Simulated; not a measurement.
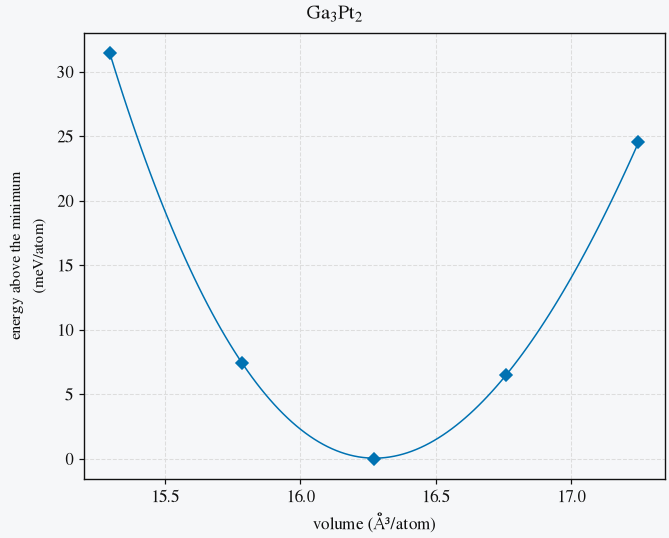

Energy above the minimum against volume for Ga₃Pt₂, space group P-3m1 (No. 164).

A third-order Birch–Murnaghan fit gives V0 = 16.27 Å³/atom, B0 = 151 GPa and B′ = 5.1. The energy above the minimum is 31.4 meV/atom at volume 15.297 Å³/atom and 24.5 meV/atom at 17.249 Å³/atom; the lowest computed point is at volume 16.273 Å³/atom (0.0 meV/atom), and no other minimum shows. The solid is metallic at every point.

Computed with an electronic-structure code: third-order Birch-Murnaghan fit to density functional energies at scaled volumes of the given relaxed cell, shape and atoms relaxed at each volume; energies count from the fitted minimum; plane waves with PAW datasets, Γ-centred k mesh. Level: PBEsol, no spin polarisation.

- wave cutoff: 420 eV
- k mesh: 12×12×8
- occupations: Gaussian
- smearing width: 0.1 eV

Cell as given: a = 4.241 Å, b = 4.241 Å, c = 5.223 Å, α = 90.00°, β = 90.00°, γ = 120.00°; 5 atoms.

One of the inputs:
```
crystal:
  lattice:
    - [4.2697423286, 0.0, 0.0]
    - [-2.1348711643, 3.6977053241, 0.0]
    - [0.0, 0.0, 5.1601430803]
  atoms:
    - { symbol: Ga, position: [0.0, 0.0, 0.0] }
    - { symbol: Ga, position: [0.3333333333, 0.6666666667, 0.644102637] }
    - { symbol: Ga, position: [0.6666666667, 0.3333333333, 0.355897363] }
    - { symbol: Pt, position: [0.3333333333, 0.6666666667, 0.1607654469] }
    - { symbol: Pt, position: [0.6666666667, 0.3333333333, 0.8392345531] }
basis:
  ecutwfc: 420
kpoints:
  mp_grid: { grid: [12, 12, 8] }
hamiltonian:
  xc: pbesol
scf:
  occupations: { method: gaussian, width: 0.1 }
output:
  forces: true
  stress: true
  eigenvalues: true
  write_density: true
  write_potential: true
  elf: true
  volumetric_format: npy
relax:
  adjacent_minimum: "off"
  f_tol: 0.005
  max_steps: 80
  cell: { stress_tol: 0.05 }
```

Command:
```bash
dft run input.yaml --threads 1 --pin off --max-ram 2560MiB --backend cpu --events-out ev --progress --plain --runs-dir out
```

Wall time of the runs with 5 atoms in the input, where recorded: PBEsol fixed-volume relaxation (4 runs), 92 s to 2.2 min each on one thread of Arm Neoverse V2; PBEsol cell relaxation, 3.7 min on one thread of Arm Neoverse V1. The times give a sense of scale, and aren't a controlled comparison. The hosts were shared, so the times are rough. The program was a development build.
